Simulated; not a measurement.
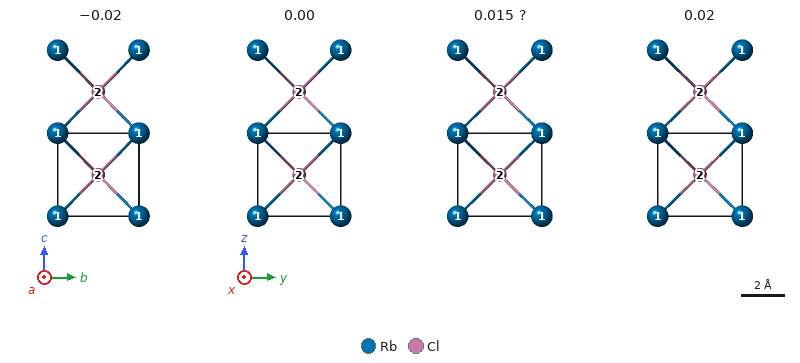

Solid RbCl (Pm-3m): the cell is strained along y alone, with the atoms kept at their fractional coordinates. x, y and z are the Cartesian axes of the input. Style: ball-and-stick. Shown: the cell of the calculation, repeated 2 × 1 × 2 with one cell outlined, along the a axis.

Level of theory: DFT r2SCAN, scalar-relativistic, plane waves, PAW. Set-up: plane-wave cutoff 500 eV; k-point mesh 6 × 6 × 6; occupations gaussian; smearing width 0.05 eV; no spin polarisation. Energies (free energies at the smearing named) are counted from the cell as listed in its source, which wasn't relaxed.

```json
{"strain": "−0.0200", "E − E(ref) (meV/atom)": "1.55"}
{"strain": "−0.0150", "E − E(ref) (meV/atom)": "0.82"}
{"strain": "−0.0100", "E − E(ref) (meV/atom)": "0.33"}
{"strain": "−0.0050", "E − E(ref) (meV/atom)": "0.06"}
{"strain": "0.0000", "E − E(ref) (meV/atom)": "0.00"}
{"strain": "0.0050", "E − E(ref) (meV/atom)": "0.15"}
{"strain": "0.0100", "E − E(ref) (meV/atom)": "0.51"}
{"strain": "0.0150", "E − E(ref) (meV/atom)": "?"}
{"strain": "0.0175", "E − E(ref) (meV/atom)": "1.44"}
{"strain": "0.0200", "E − E(ref) (meV/atom)": "1.84"}
```

### One row is withheld. What is its energy?

A straight line between the two neighbours gives 1.13 meV/atom. A cubic through the four nearest rows (0.0050, 0.0100, 0.0175, 0.0200) gives, with Lagrange weights, (−0.0667)(0.15) + (0.3333)(0.51) + (1.0667)(1.44) + (−0.3333)(1.84) = 1.08 meV/atom. The calculation gives 1.08 meV/atom, so the cubic is right to the digits shown and the straight line 0.05 meV/atom too high, as the curve bends upwards here.

The whole profile:

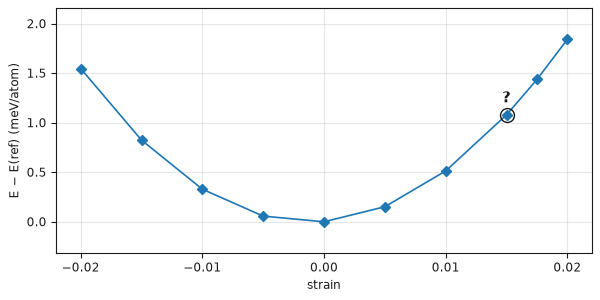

Timing: 10 of the runs behind this (r2SCAN single point; inputs of 2 atoms) took 3.3 to 5.8 s of wall time each (median 5.6 s), on one thread (processor not recorded). Launch command: `dft run input.yaml --threads 1 --pin off --max-ram 1228MiB --backend cpu --events-out ev --progress --plain --runs-dir out`. The program was a development build.
